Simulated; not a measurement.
## Hf₈NiS₁₈: geometry relaxation (part 3 of 3)

The same run, continued: Hf₈NiS₁₈ (defect cell, 27 atoms in the cell); DFT PBE+D3(BJ), scalar-relativistic, plane waves, PAW, spin-polarised; cutoff 420 eV, 2×2×2 k-mesh, Gaussian smearing of 0.01 eV, collinear spins. The structure derives from a Materials Project entry. It belongs to a series of runs on one base structure; here: Ni on a Hf site (a), charge +0, atoms relaxed at the host's cell, started again with a moment of 2 μB.

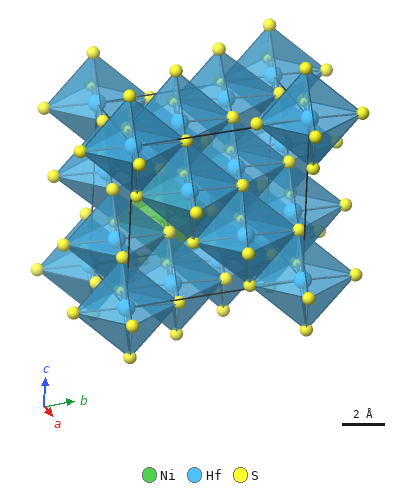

The geometry at step 2 of the log (polyhedral view of the cell of the calculation, seen slightly off an axis; polyhedra are completed across the faces of the cell).

Output, continued
```
--- Relaxed structure (2 steps of the walk, 2 accepted, 0 SCFs on fresh bases) ---
  F+E_penalty+E_count = -147893.49699468 eV   max|allowed force component| = 2.990e-3 eV/Å
  atoms:
    - { symbol: Ni, position: [0.33201644489999993, 0.33361370459999995, 0.33403005519999995] }
    - { symbol: Hf, position: [0.3320157610999999, 0.00220957379999992, 0.6653899828999998] }
    - { symbol: Hf, position: [1.0005622308, 0.6650733616999999, 0.3339659786999999] }
    - { symbol: Hf, position: [0.6634659879, 0.002157873099999985, 0.3339908269] }
    - { symbol: Hf, position: [1.0005677109, 0.3336374558999998, 0.6654179398999999] }
    - { symbol: Hf, position: [0.332043568, 0.6650665063000001, 0.0025636567000000277] }
    - { symbol: Hf, position: [0.9994529163, 0.0010261748000000015, 0.001381197499999931] }
    - { symbol: Hf, position: [0.6646529518999998, 0.6662572265999999, 0.6666706372999999] }
    - { symbol: Hf, position: [0.6634766401999999, 0.3335846265, 0.0025866297999999066] }
    - { symbol: S, position: [0.6925348557, 0.694162599, 0.3598866707] }
    - { symbol: S, position: [0.6925596277, 0.3594755286, 0.6945637457] }
    - { symbol: S, position: [0.3555005502, 0.05016050829999996, 0.35750128949999993] }
    - { symbol: S, position: [0.04857491629999999, 0.357123279, 0.3574927621999999] }
    - { symbol: S, position: [0.3578667126, 0.6941472487, 0.6945994817] }
    - { symbol: S, position: [0.69325793, 0.02739444489999998, 0.027787581699999925] }
    - { symbol: S, position: [0.3555189933999999, 0.3571230758, 0.050611247799999926] }
    - { symbol: S, position: [0.025797914299999974, 0.027407355699999997, 0.6952503271000001] }
    - { symbol: S, position: [0.025797531399999934, 0.6948649865, 0.027790674599999954] }
    - { symbol: S, position: [0.6154427508, 0.31010643469999993, 0.3105061619] }
    - { symbol: S, position: [0.6382206712, 0.9724190821999998, 0.6402290477999999] }
    - { symbol: S, position: [0.30849675899999995, 0.6170129141, 0.3105439621] }
    - { symbol: S, position: [0.9714575799, 0.9730851994, 0.30819059559999995] }
    - { symbol: S, position: [0.3085253320999999, 0.31012621339999996, 0.6174563185999999] }
    - { symbol: S, position: [0.6382423043999998, 0.6398370592, 0.9728172582] }
    - { symbol: S, position: [0.3061794387999998, 0.9730734223999999, 0.9734890926] }
    - { symbol: S, position: [0.970797433, 0.6398401444999999, 0.6402233695999998] }
    - { symbol: S, position: [0.9714816127999999, 0.3077904753999999, 0.9734725839] }
--- Löwdin populations: 27 sites ---
  site symbol       q [e]    m [muB]
     0     Ni     17.2144     0.0000
     1     Hf     25.2292    -0.0000
     2     Hf     25.2292    -0.0000
     3     Hf     25.2293    -0.0000
     4     Hf     25.2292    -0.0000
     5     Hf     25.2293    -0.0000
     6     Hf     25.2526     0.0000
     7     Hf     25.2525     0.0000
     8     Hf     25.2293    -0.0000
     9      S      6.3202    -0.0000
    10      S      6.3202    -0.0000
    11      S      6.3018    -0.0000
    12      S      6.3018    -0.0000
    13      S      6.3202    -0.0000
    14      S      6.3019     0.0000
    15      S      6.3018    -0.0000
    16      S      6.3019     0.0000
    17      S      6.3019     0.0000
    18      S      6.3017    -0.0000
    19      S      6.3019     0.0000
    20      S      6.3018    -0.0000
    21      S      6.3202    -0.0000
    22      S      6.3018    -0.0000
    23      S      6.3019     0.0000
    24      S      6.3203    -0.0000
    25      S      6.3019     0.0000
    26      S      6.3202    -0.0000
  spilling = 0.004077 (of n_electrons = 334.000000)
```

File populations.tsv
```
# site	symbol	l	j	q_up	q_dn
# orbitals = lowdin
# n_electrons = 334.000000
# spilling = 0.004077
0	Ni	0_3S	-	0.998248	0.998248
0	Ni	0_4S	-	0.286438	0.286437
0	Ni	1_3P	-	2.999564	2.999564
0	Ni	2_3D	-	4.322956	4.322955
1	Hf	0_5S	-	0.988857	0.988857
1	Hf	0_6S	-	0.294139	0.294139
1	Hf	1_5P	-	2.998203	2.998203
1	Hf	2_5D	-	1.334550	1.334550
1	Hf	3_4F	-	6.998856	6.998856
2	Hf	0_5S	-	0.988856	0.988856
2	Hf	0_6S	-	0.294136	0.294136
2	Hf	1_5P	-	2.998204	2.998204
2	Hf	2_5D	-	1.334569	1.334569
2	Hf	3_4F	-	6.998856	6.998856
3	Hf	0_5S	-	0.988855	0.988855
3	Hf	0_6S	-	0.294130	0.294130
3	Hf	1_5P	-	2.998204	2.998204
3	Hf	2_5D	-	1.334597	1.334597
3	Hf	3_4F	-	6.998856	6.998856
4	Hf	0_5S	-	0.988857	0.988857
4	Hf	0_6S	-	0.294136	0.294136
4	Hf	1_5P	-	2.998204	2.998204
4	Hf	2_5D	-	1.334554	1.334554
4	Hf	3_4F	-	6.998856	6.998856
5	Hf	0_5S	-	0.988856	0.988856
5	Hf	0_6S	-	0.294136	0.294136
5	Hf	1_5P	-	2.998204	2.998204
5	Hf	2_5D	-	1.334577	1.334577
5	Hf	3_4F	-	6.998856	6.998856
6	Hf	0_5S	-	0.988461	0.988461
6	Hf	0_6S	-	0.290704	0.290704
6	Hf	1_5P	-	2.998114	2.998114
6	Hf	2_5D	-	1.350185	1.350185
6	Hf	3_4F	-	6.998812	6.998812
7	Hf	0_5S	-	0.988462	0.988462
7	Hf	0_6S	-	0.290706	0.290706
7	Hf	1_5P	-	2.998114	2.998114
7	Hf	2_5D	-	1.350158	1.350158
7	Hf	3_4F	-	6.998812	6.998812
8	Hf	0_5S	-	0.988856	0.988856
8	Hf	0_6S	-	0.294135	0.294135
8	Hf	1_5P	-	2.998204	2.998204
8	Hf	2_5D	-	1.334577	1.334577
8	Hf	3_4F	-	6.998856	6.998856
9	S	0_3S	-	0.869631	0.869631
9	S	1_3P	-	2.290475	2.290475
10	S	0_3S	-	0.869636	0.869636
10	S	1_3P	-	2.290474	2.290474
11	S	0_3S	-	0.893891	0.893891
11	S	1_3P	-	2.257012	2.257012
12	S	0_3S	-	0.893897	0.893897
12	S	1_3P	-	2.256989	2.256989
13	S	0_3S	-	0.869634	0.869634
13	S	1_3P	-	2.290478	2.290478
14	S	0_3S	-	0.866937	0.866937
14	S	1_3P	-	2.284004	2.284004
15	S	0_3S	-	0.893901	0.893901
15	S	1_3P	-	2.256989	2.256990
16	S	0_3S	-	0.866926	0.866926
16	S	1_3P	-	2.284006	2.284006
17	S	0_3S	-	0.866931	0.866931
17	S	1_3P	-	2.284002	2.284002
18	S	0_3S	-	0.893887	0.893887
18	S	1_3P	-	2.256985	2.256986
19	S	0_3S	-	0.866943	0.866943
19	S	1_3P	-	2.284016	2.284016
20	S	0_3S	-	0.893907	0.893907
20	S	1_3P	-	2.256979	2.256979
21	S	0_3S	-	0.869642	0.869642
21	S	1_3P	-	2.290462	2.290462
22	S	0_3S	-	0.893898	0.893898
22	S	1_3P	-	2.257007	2.257008
23	S	0_3S	-	0.866938	0.866938
23	S	1_3P	-	2.284015	2.284015
24	S	0_3S	-	0.869646	0.869646
24	S	1_3P	-	2.290490	2.290490
25	S	0_3S	-	0.866941	0.866941
25	S	1_3P	-	2.284021	2.284021
26	S	0_3S	-	0.869645	0.869645
26	S	1_3P	-	2.290475	2.290475
```

Trajectory as extended XYZ (Å, eV, eV/Å), 2 frames, from step=1 to step=2
```
27
Lattice="-5.4088 -3.1228 5.7704 5.4088 -3.1228 5.7704 0.0000 6.2455 5.7704" Properties=species:S:1:pos:R:3:forces:R:3 step=1 energy=-147893.49699
Ni    0.0086    0.0076    5.7684    0.0000   0.0001  -0.0016
Hf   -1.7839    3.1120    5.7682   -0.0013   0.0028   0.0012
Hf   -1.8146   -3.1156   11.5385    0.0007   0.0016   0.0011
Hf   -3.5769    0.0074    5.7682   -0.0002   0.0008   0.0003
Hf   -3.6073   -0.0105   11.5386    0.0002   0.0012   0.0012
Hf    1.8013   -3.0977    5.7685    0.0009   0.0001   0.0004
Hf   -5.4003   -3.1156    5.7811    0.0006   0.0012  -0.0029
Hf    0.0087    0.0076   11.5268    0.0002  -0.0004   0.0022
Hf   -1.7843   -3.0974    5.7684    0.0008  -0.0017   0.0001
S     0.0088   -2.0827   10.0785   -0.0005   0.0001   0.0000
S    -1.8016    1.0527   10.0786    0.0005  -0.0003   0.0002
S    -1.6515    0.9660    4.4037   -0.0001  -0.0007  -0.0005
S     1.6689    0.9658    4.4039   -0.0005   0.0002  -0.0006
S     1.8189    1.0530   10.0786   -0.0001  -0.0016   0.0000
S    -3.6015   -2.0769    4.3188   -0.0008  -0.0005   0.0001
S     0.0087   -1.9093    4.4043   -0.0002   0.0003  -0.0010
S     0.0087    4.1761    4.3189    0.0001   0.0003  -0.0005
S     3.6188   -2.0769    4.3189    0.0004  -0.0009  -0.0002
S    -1.6515   -0.9510    7.1325    0.0003   0.0008   0.0019
S     1.8076   -1.0311   12.9884   -0.0008   0.0001  -0.0006
S     1.6687   -0.9506    7.1325    0.0001  -0.0009   0.0012
S     0.0088   -4.1475   12.9991   -0.0007  -0.0008  -0.0009
S     0.0087    1.9244    7.1328    0.0005   0.0006   0.0009
S     0.0086    2.0846   12.9885   -0.0003  -0.0007  -0.0003
S     3.6071    2.0852   12.9992    0.0004  -0.0015  -0.0007
S    -1.7901   -1.0311   12.9883    0.0004   0.0000  -0.0002
S    -3.5898    2.0850   12.9992   -0.0003  -0.0003  -0.0009
27
Lattice="-5.4088 -3.1228 5.7704 5.4088 -3.1228 5.7704 0.0000 6.2455 5.7704" Properties=species:S:1:pos:R:3:forces:R:3 step=2 energy=-147893.49699
Ni    0.0086    0.0076    5.7684    0.0000   0.0001  -0.0016
Hf   -1.7839    3.1120    5.7682   -0.0013   0.0028   0.0012
Hf   -1.8146   -3.1156   11.5385    0.0007   0.0016   0.0011
Hf   -3.5769    0.0074    5.7682   -0.0002   0.0008   0.0003
Hf   -3.6073   -0.0105   11.5386    0.0002   0.0012   0.0012
Hf    1.8013   -3.0977    5.7685    0.0009   0.0001   0.0004
Hf   -5.4003   -3.1156    5.7811    0.0006   0.0012  -0.0030
Hf    0.0087    0.0076   11.5268    0.0002  -0.0004   0.0022
Hf   -1.7843   -3.0974    5.7684    0.0008  -0.0018   0.0001
S     0.0088   -2.0827   10.0785   -0.0005   0.0002   0.0000
S    -1.8016    1.0527   10.0786    0.0005  -0.0003   0.0001
S    -1.6515    0.9660    4.4037   -0.0002  -0.0006  -0.0006
S     1.6689    0.9658    4.4039   -0.0004   0.0003  -0.0007
S     1.8189    1.0530   10.0786   -0.0001  -0.0016   0.0000
S    -3.6015   -2.0769    4.3188   -0.0008  -0.0005   0.0001
S     0.0087   -1.9093    4.4043   -0.0002   0.0002  -0.0012
S     0.0087    4.1761    4.3189    0.0001   0.0004  -0.0005
S     3.6188   -2.0769    4.3189    0.0004  -0.0009  -0.0002
S    -1.6515   -0.9510    7.1325    0.0003   0.0008   0.0021
S     1.8076   -1.0311   12.9884   -0.0009   0.0001  -0.0006
S     1.6687   -0.9506    7.1325    0.0001  -0.0010   0.0014
S     0.0088   -4.1475   12.9991   -0.0007  -0.0009  -0.0009
S     0.0087    1.9244    7.1328    0.0005   0.0007   0.0010
S     0.0086    2.0846   12.9885   -0.0003  -0.0007  -0.0003
S     3.6071    2.0852   12.9992    0.0004  -0.0014  -0.0007
S    -1.7901   -1.0311   12.9883    0.0004   0.0001  -0.0002
S    -3.5898    2.0850   12.9992   -0.0003  -0.0003  -0.0009
```

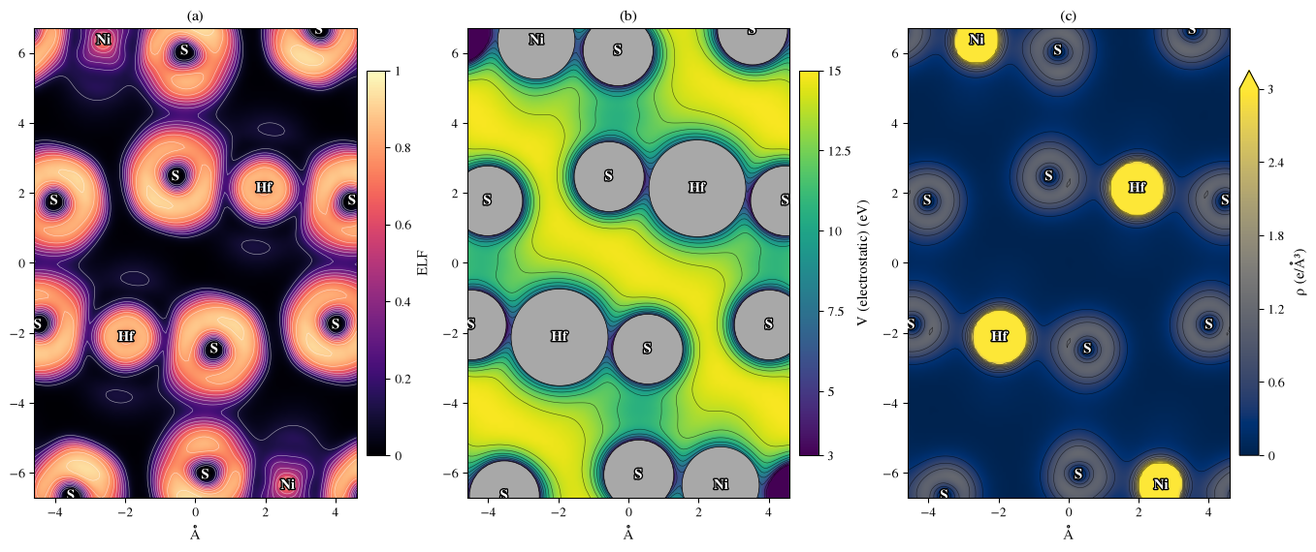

(a) electron localisation function; (b) electrostatic potential (local pseudopotential plus Hartree) felt by an electron; (c) valence electron density on the (11̄0) plane of the calculation cell. Grey discs, where drawn, cover atomic cores. Atoms in the plane: Ni, Hf and S. Ni–S (2.35 Å): the density is about 0.49 e/Å³ at the midpoint; the ELF is about 0.55 at the midpoint. Hf–S (2.54 Å): ρ is about 0.47 e/Å³ halfway; the ELF is about 0.40 at the midpoint. Away from the nuclei the density in this plane falls to 0.01 e/Å³ at its lowest. The strong features right at Ni and Hf lie inside the PAW spheres (semicore, d or f shells) and say nothing about bonding. Outside the cores the potential energy rises away from the atoms and is highest about 2.4 Å from the nearest atoms; outside the discs it spans about 12 eV, and its zero is arbitrary. The plotted fields are those of the smooth pseudo-waves, so they aren't physical inside the PAW spheres.

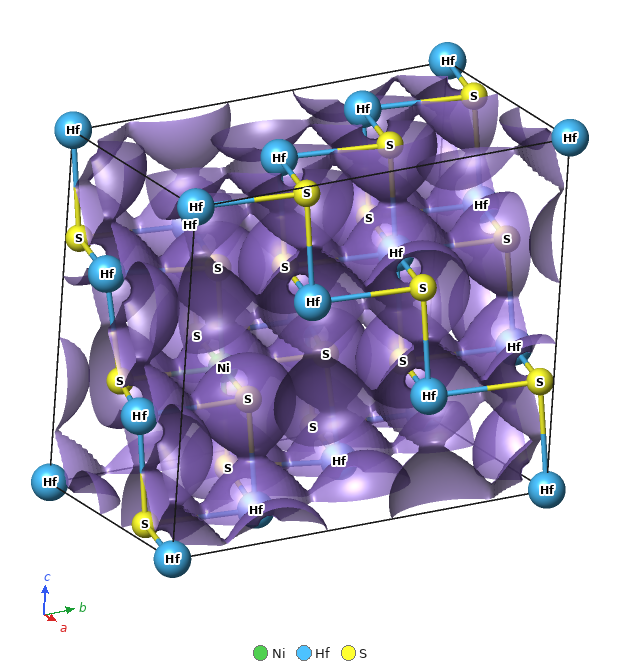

Isosurface of the valence electron density at 0.4 e/Å³ (purple), seen slightly off an axis. Sticks mark near contacts. The outline is the calculation cell. At this value the density is joined into sheets; it holds about 80 % of the electrons treated as valence (semicore included). On the grid the lowest density along these lines, outside the cores, is 0.47 e/Å³ (Ni–S, 2.35 Å) and 0.46 e/Å³ (Hf–S, 2.54 Å).

The PBE+D3(BJ) relaxation behind this (27 atoms in its input) took 2.2 min of wall time on 4 threads of Arm Neoverse V2, with a peak memory of 2.6 GiB. The command was `dft run input.yaml --threads 4 --pin off --max-ram 10240MiB --backend cpu --events-out ev --progress --plain --runs-dir out`. The machine was shared with other jobs. The program was a development build.
